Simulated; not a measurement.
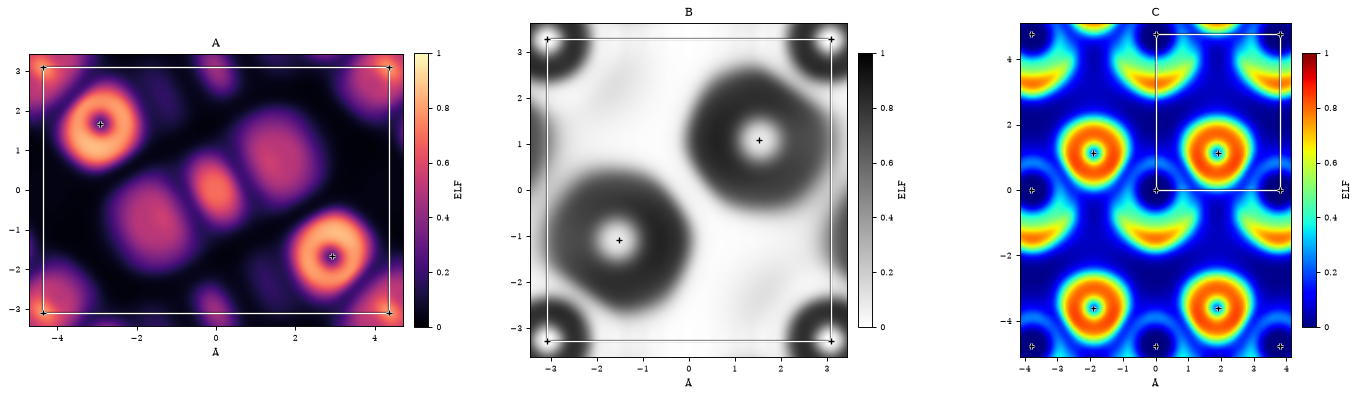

The ELF of 3 systems, each on a plane through atoms (crosses mark nuclei in the plane).

These are results of an electronic-structure code, DFT, HSE06, plane waves, PAW, not measurements.

System 1: HgO, the (110) plane of the conventional cell. Space group P3₂21; a structure from a database of computed crystals, not necessarily the ambient phase; started from the database structure prototype, which need not be the ambient phase.

```xyz
6
Lattice="3.5670 0.0000 0.0000 -1.7835 3.0891 0.0000 0.0000 0.0000 8.7430" Properties=species:S:1:pos:R:3 pbc="T T T"
Hg    1.3526    2.3428    0.0000
Hg    0.8617    0.0000    5.8287
Hg   -0.4309    0.7463    2.9143
O     0.8241    1.4274    4.3715
O     1.9187    0.0000    1.4572
O    -0.9594    1.6616    7.2858
```

System 2: SnO, the (100) plane of the conventional cell. Space group Pmmn; started from the measured structure prototype, which need not be the ambient phase; changed on purpose from its base cell (uniaxial x strain -2.9%); computed pressure about 3 GPa in this cell.

```
CELL_PARAMETERS angstrom
3.68418 0.00000 0.00000
0.00000 3.79265 0.00000
0.00000 0.00000 4.75821
ATOMIC_POSITIONS crystal
Sn 0.50000 0.00000 0.24463
Sn 0.00000 0.50000 0.75537
O 0.00000 0.00000 0.99440
O 0.50000 0.50000 0.00560
```

System 3: ZrSe2, the (110) plane of the conventional cell. Space group P-3m1; started from the 1T (CdI2) bulk prototype, which need not be the ambient phase.

**Which map belongs to which system?**

Panel A is system 1, HgO: the plane holds Hg and O. Hg–O (2.04 Å): the ELF peaks at about 0.80 in the valence shell of O, 0.6 Å from its nucleus, and drops to about 0.20 between the two atoms: no localised pair shows between them. Panel B is system 3, ZrSe2: the plane holds Zr and Se. Zr–Se (2.69 Å): the ELF is about 0.50 at the midpoint. Panel C is system 2, SnO: the plane holds Sn and O. Sn–O (2.21 Å): the ELF peaks at about 0.85 in the valence shell of O, 0.6 Å from its nucleus, and is about 0.20 at the midpoint; no shared electron pair shows on this line.

Timing: 3 timed runs behind this (HSE06 single point; inputs of 3 to 6 atoms) took 37 to 93 s of wall time each, on 4 threads of Arm Neoverse V1 or Arm Neoverse V2. Launch command of the longest: `dft run input.yaml --threads 4 --pin off --max-ram 7372MiB --backend cpu --events-out ev --progress --plain --runs-dir out`. The hosts were shared, and the program was a development build.
